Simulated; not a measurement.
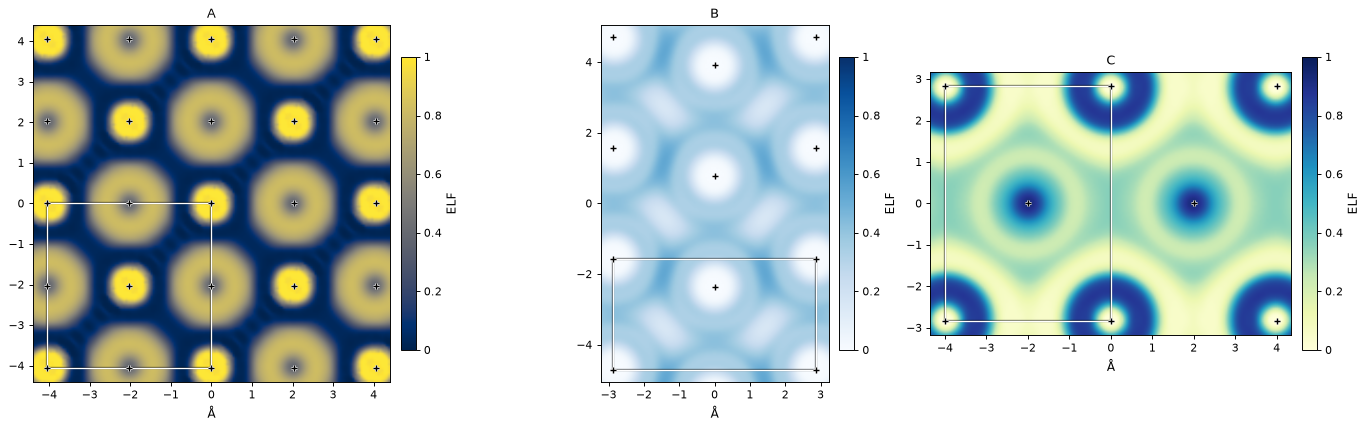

The ELF of 3 systems, each on a plane through atoms (crosses mark nuclei in the plane).

Theory: DFT, LDA, PAW with the program's default frozen-core files, scalar-relativistic.

System 1: SrCd, the (110) plane of the conventional cell. Space group Pm-3m; computed pressure about −2 GPa in this cell.

```yaml
crystal:
  lattice:
    - [4.00300, 0.00000, 0.00000]
    - [0.00000, 4.00300, 0.00000]
    - [0.00000, 0.00000, 4.00300]
  atoms:
    - { symbol: Sr, position: [0.50000, 0.50000, 0.50000] }
    - { symbol: Cd, position: [0.00000, 0.00000, 0.00000] }
```

System 2: Sn, the (010) plane of the conventional cell. Space group I4₁/amd.

```xyz
4
Lattice="5.7529 0.0000 0.0000 0.0000 5.7529 0.0000 0.0000 0.0000 3.1383" Properties=species:S:1:pos:R:3 pbc="T T T"
Sn    0.0000    0.0000    0.0000
Sn    2.8764    2.8764    1.5692
Sn    0.0000    2.8764    0.7846
Sn    2.8764    0.0000    2.3537
```

System 3: LiF, the (100) plane of the conventional cell. Space group Fm-3m; computed pressure about −8 GPa in this cell.

```
Li F
1.0
     4.05468    0.00000    0.00000
     0.00000    4.05468    0.00000
     0.00000    0.00000    4.05468
Li F
4 4
Direct
  0.00000 0.00000 0.00000
  0.50000 0.50000 0.00000
  0.50000 0.00000 0.50000
  0.00000 0.50000 0.50000
  0.50000 0.00000 0.00000
  0.00000 0.50000 0.00000
  0.00000 0.00000 0.50000
  0.50000 0.50000 0.50000
```

> Match each panel to its system.

Panel A is system 3, LiF: the plane holds Li and F. Li–F (2.03 Å): the ELF peaks at about 0.80 in the valence shell of F, 0.6 Å from its nucleus, and falls to about 0 next to Li (an ionic contact with no shared pair). Panel B is system 2, Sn: the plane holds Sn. Sn–Sn (2.98 Å): the ELF reaches about 0.55 near the midpoint. Panel C is system 1, SrCd: the plane holds Sr and Cd. Sr–Cd (3.47 Å): the ELF is about 0.20 at the midpoint (no shared electron pair shows on this line).

Cost: 3 timed runs behind this (inputs of 2 atoms) took 1.2 to 23 s of wall time each, on one thread of Arm Neoverse N1 or Arm Neoverse V2. Launch command: `dft run input.yaml --threads 1 --pin off --max-ram 3072MiB --backend cpu --events-out ev --progress --plain --runs-dir out`. The hosts were shared with other jobs. The program was a development build.
